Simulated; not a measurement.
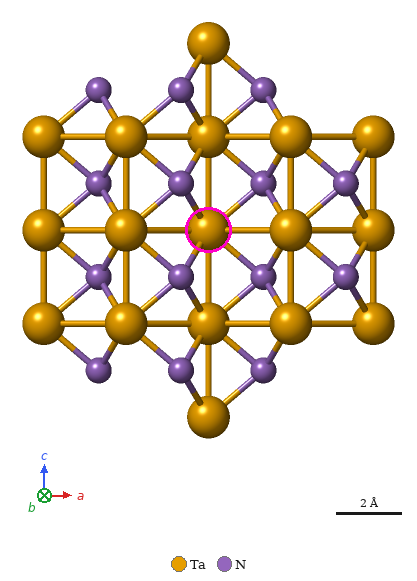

Perfect TaN. Style: ball-and-stick. Shown: the atoms within 6.0 Å of one point, in a slice 5.0 Å thick across the line of sight, along the b axis.

Method: DFT PBE, scalar-relativistic, plane waves, PAW. Settings: plane-wave cutoff 420 eV; k-point mesh 5 × 5 × 5; occupations gaussian; smearing width 0.1 eV; no spin polarisation. The cell is small and the k-mesh coarse, so the numbers are rough. The axes drawn are those of the host's conventional cell.

A tantalum atom is replaced by tungsten at the ringed place, in charge state 0. The supercell has 32 sites, and the atoms are relaxed at the host's cell.

### How do the neighbours respond?

In the host the Ta atom has 6 N at 2.24 Å; the W atom ends with 6 N at 2.22 Å. Of the host's atoms, a nitrogen atom moves furthest from its site, by 0.02 Å. Relaxing the atoms from the host's sites lowers the energy by 0.02 eV. At a tolerance of 0.02 Å the relaxed supercell has space group Fmm2.

The relaxed defect, seen from the same direction:

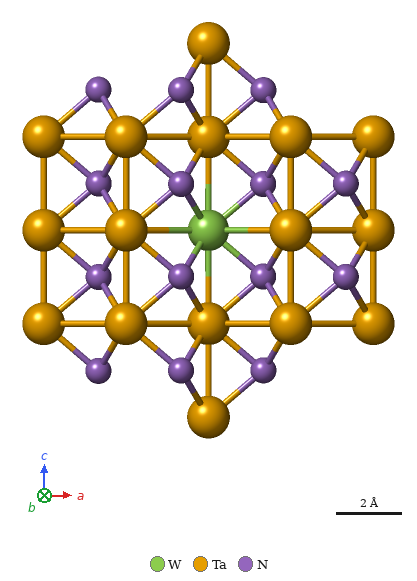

Wall-clock times with 32 atoms in the input, where recorded: PBE single point, 81 s; PBE relaxation, 6.1 min. They ran on 4 threads of Arm Neoverse V1. The times give a sense of scale, and aren't a controlled comparison. The machines were shared with other jobs. The program was a development build.
